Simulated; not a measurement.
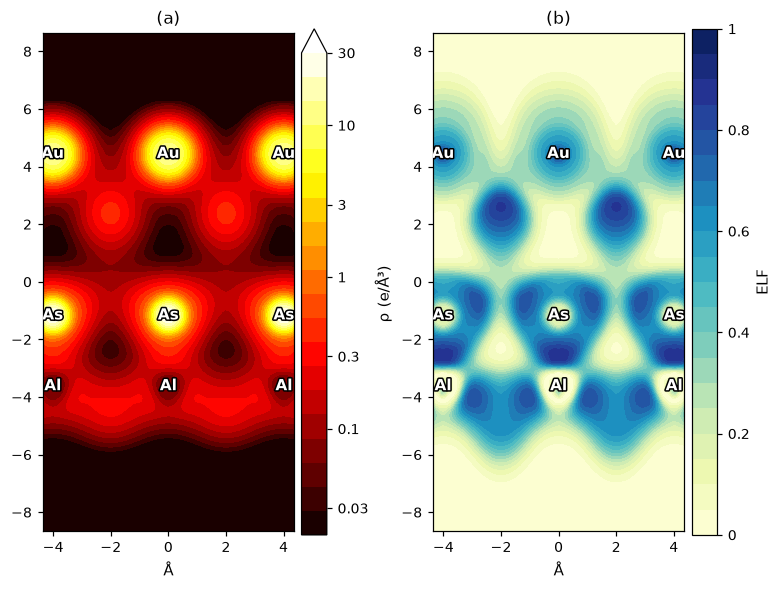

Al3As3Au (slab). (a) valence electron density; (b) ELF on the (11̄0) plane of the calculation cell, a cut from vacuum to vacuum.

Relaxed with some atoms or directions held in place (force components of up to 0.5 eV/Å remain); spin-polarised.

Computed with DFT PBEsol, scalar-relativistic, plane waves, PAW.

The density is the valence pseudo-density of a PAW calculation; it isn't the true density close to the nuclei.

Q: Read the bonding off the picture.

A: The section cuts through Al, As and Au sites.
Al–As (2.46 Å): ρ at the midpoint is about 0.45 e/Å³; the ELF peaks at about 0.90 between the atoms.
The density dies away to nearly zero in the vacuum.
The features right at Au lie inside the PAW spheres, where the map follows smoothed inner orbitals and isn't to be read closely.

Run time: the PBEsol relaxation behind this (7 atoms in its input) needed 2.2 min of wall time on 2 threads of Arm Neoverse V2, with a peak memory of 0.77 GiB. The host was shared, and the program was a development build.
